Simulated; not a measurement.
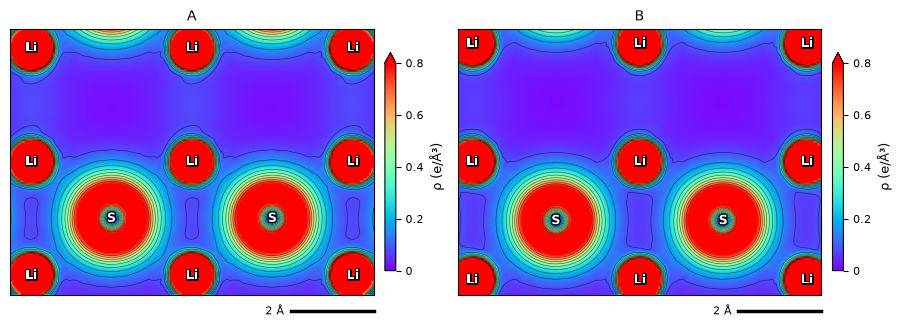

Li₂S. The valence pseudo-density of two cells that differ in size, on the (011̄) plane of each (indices in the axes of the calculation cell), at one length scale and on one colour scale; one has 13.6 and the other 15.3 Å³ an atom.

Level of theory: DFT PBE, scalar-relativistic, plane waves, PAW.

In a PAW calculation such maps are meaningful between the atoms, not at the nuclei.

Which panel shows the smaller cell, and what does the compression change?

Panel A is the smaller cell, by 11 % in volume. From the larger cell to the smaller, the shortest Li–S contact goes from 2.46 to 2.37 Å, and the density at its midpoint from 0.29 to 0.34 e/Å³; the pressure goes from 0.4 to 7 GPa; the Kohn–Sham gap goes from 3.4 eV to 3.3 eV.

Of two timed runs behind this (PBE single point; inputs of 3 atoms), the shorter took 2 s of wall time and the longer 3 s, on one thread of AMD EPYC (Zen 3), where recorded. Some hosts were shared, and the program was a development build.
